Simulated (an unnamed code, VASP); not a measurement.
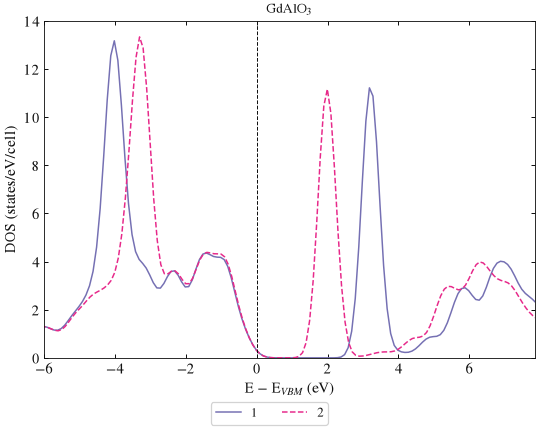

Total densities of states of cubic perovskite-type GdAlO₃, space group Pm-3m (No. 221), 5 atoms in the cell (cubic a = 3.735 Å), by two methods on the same cell. The DOS curves are built from the levels of the k mesh with Gaussians 0.55 eV wide, which also blur the band edges; ripples of that width can come from the mesh. Each is counted from its own valence-band top.

> Which curve is which? The methods: r2SCAN (VASP), PBEsol (unnamed code).

1 is r2SCAN (VASP); 2 is PBEsol (unnamed code). r2SCAN (VASP) gives a gap of 3.06 eV and PBEsol (unnamed code) gives a gap of 1.84 eV.

Settings. r2SCAN (VASP): VASP PAW PBE potentials, release 64 (Gd, Al, O), collinear spin, ferromagnetic start, no spin-orbit coupling, 7×7×7 k mesh, 520 eV cutoff, Fermi-Dirac smearing of 0.05 eV (VASP). PBEsol (unnamed code): unnamed-code PAW, collinear spin, ferromagnetic start, no spin-orbit coupling, 7×7×7 k mesh, 420 eV cutoff, Fermi-Dirac smearing of 0.05 eV (unnamed code).

Gaps are the smallest over all k points computed. The two runs differ in program as well. The cell is at −6 GPa in PBEsol (unnamed code) and −5 GPa in r2SCAN (VASP). The run ends ferromagnetic, with 7.00 μB a cell. A cell with one magnetic atom can't hold antiferromagnetic order, which such compounds often take. Spin-orbit coupling is left out, which matters for Gd. The PAW data sets were made with another functional. Semilocal functionals put the empty 4f levels of Gd too low. LDA, GGA and most meta-GGA functionals understate gaps. The cell comes from a database of computed structures, and whether it is the stable form of this composition wasn't checked. PBEsol (unnamed code): the k mesh misses the band edges, so the gap on the mesh is wider than the one along the path. r2SCAN (VASP): the mesh misses the band edges, which the band path finds closer together.

Run times:

|  | VASP | unnamed code |
| --- | --- | --- |
| wall time | not given | 19 s |
| run on | 1 core | 1 thread |
| processor | Intel Xeon Platinum 8488C (Sapphire Rapids) | Intel Xeon at 2.3 GHz |
| launch command | `mpirun -np 1 vasp_std > vasp.out` | `dft run input.yaml --threads 1 --pin off --max-ram 3584MiB --backend cpu --events-out ev --progress --plain --runs-dir out` |

Each time is that of a single run on a shared host, so it is rough. A time includes anything else that the run computed. The unnamed code was a development build.
